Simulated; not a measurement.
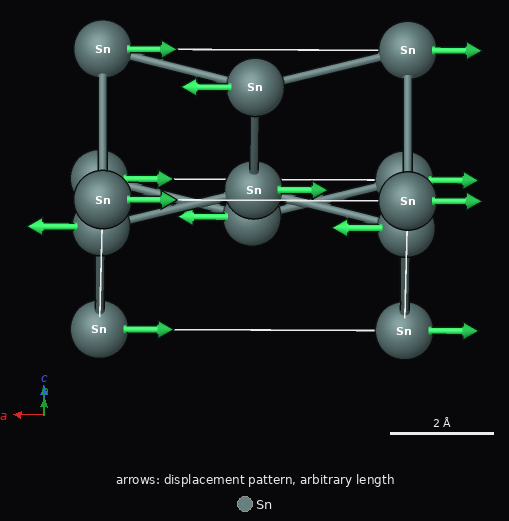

Phonons of solid Sn, at the zone centre. The optical levels lie at 43, 121 (×2) cm⁻¹. One mode is drawn. The green arrows give the relative displacements of the atoms. A ball-and-stick model of the conventional cell (2 times the calculation's cell), seen from a free direction. Lengths and directions refer to the drawn axes.

Method: DFT PBE, scalar-relativistic, plane waves, PAW. (plane-wave cutoff 420 eV; k-point mesh 22 × 22 × 22; occupations gaussian; smearing width 0.15 eV; no spin polarisation)

Which of these frequencies is the drawn mode's?

Answer. The level at 121 cm⁻¹. This is the E_g mode (doubly degenerate; one member of the set is drawn), the highest optical level, Raman-active by symmetry. All motion is along a; atoms of one kind move against one another, with no net shift of their sublattice.

The PBE phonon run behind this took 3.5 min of wall time on 2 threads of Intel Xeon Platinum 8375C (Ice Lake), with a peak memory of 3.1 GiB. The host was shared, so the time is rough. The program was a development build.
